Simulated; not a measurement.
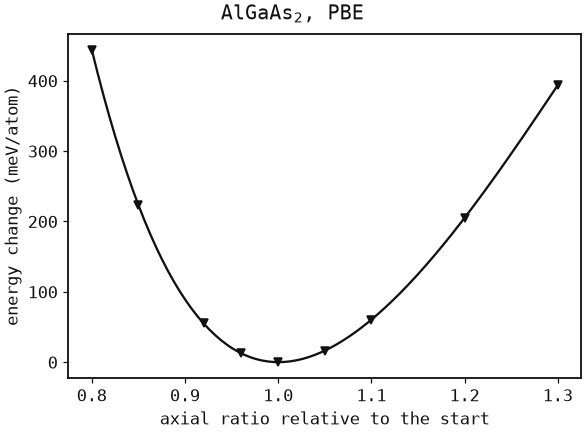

Plotted: energy change against relative axial ratio for AlGaAs₂, space group R3m (No. 160).

Cell as given: a = 6.943 Å, b = 6.943 Å, c = 6.943 Å, α = 33.58°, β = 33.58°, γ = 33.58°; 4 atoms.

How it was computed, with an electronic-structure code: deformation of a crystal at fixed volume, lengths along the axis scaled against those across it, fractional coordinates fixed, by plane-wave density functional theory with PAW datasets, free energies less that of the undisturbed cell; scalar-relativistic. Level: PBE, no spin polarisation.

- wave cutoff: 420 eV
- k mesh: 12×12×12
- occupations: Gaussian
- smearing width: 0.2 eV
- k shift: (0, 0, 0) (mesh steps)
- start: as given
- path: axial
- axis direction: (0, 0, 1) (Cartesian unit vector)

Give the values behind the plot as a table.

```json
{"axial ratio relative to the start": "0.80", "energy change (meV/atom)": "444"}
{"axial ratio relative to the start": "0.85", "energy change (meV/atom)": "224"}
{"axial ratio relative to the start": "0.92", "energy change (meV/atom)": "55"}
{"axial ratio relative to the start": "0.96", "energy change (meV/atom)": "13"}
{"axial ratio relative to the start": "1.00", "energy change (meV/atom)": "0"}
{"axial ratio relative to the start": "1.05", "energy change (meV/atom)": "16"}
{"axial ratio relative to the start": "1.10", "energy change (meV/atom)": "60"}
{"axial ratio relative to the start": "1.20", "energy change (meV/atom)": "205"}
{"axial ratio relative to the start": "1.30", "energy change (meV/atom)": "394"}
```

Note: gap closes along the scan on a mesh chosen for the insulator; reference crystal is not relaxed; the atomic fractions, and in a volume scan the shape, are frozen while scaling, which makes layered, chain and framework solids too stiff.

Timing: 9 of the runs behind this (PBE single point; inputs of 4 atoms) took 83 s to 1.7 min of wall time each (median 89 s), on one thread of AMD EPYC (Zen 3). Launch command: `dft run input.yaml --threads 1 --pin off --max-ram 2560MiB --backend cpu --events-out ev --progress --plain --runs-dir out`. The hosts were shared, so the times are rough. The program was a development build.
